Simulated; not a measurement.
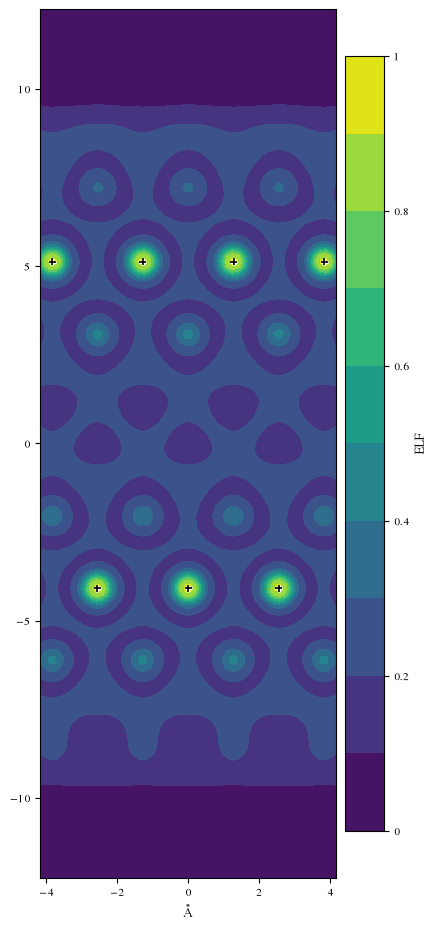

The ELF on a plane through atoms (crosses mark nuclei in the plane).

Computed with an electronic-structure code, DFT LDA, scalar-relativistic, plane waves, PAW.

Candidates:
A. Cu19Te (slab), a = 7.67 Å, b = 4.43 Å, c = 28.44 Å, α = 90.00°, β = 90.00°, γ = 90.00°. Computed without spin polarisation.
B. Mo, a = 3.11 Å, b = 3.11 Å, c = 3.11 Å, α = 90.00°, β = 90.00°, γ = 90.00°. Space group Im-3m; computed without spin polarisation.
C. Cu (slab), a = 2.56 Å, b = 4.43 Å, c = 31.44 Å, α = 90.00°, β = 90.00°, γ = 106.78°. Computed without spin polarisation.

Q: Which candidate gave the map?

A: Candidate C: Cu on the (010) plane of the calculation cell, a cut from vacuum to vacuum, which holds Cu. Cu–Cu (2.56 Å): the ELF is about 0.20 at the midpoint (no shared electron pair shows on this line).

Cost: 3 timed runs behind this took 6.4 s to 29 min of wall time each, on 8 threads of Arm Neoverse V2 or Intel Xeon Platinum 8488C (Sapphire Rapids). The hosts were shared, so the times are rough. The program was a development build.
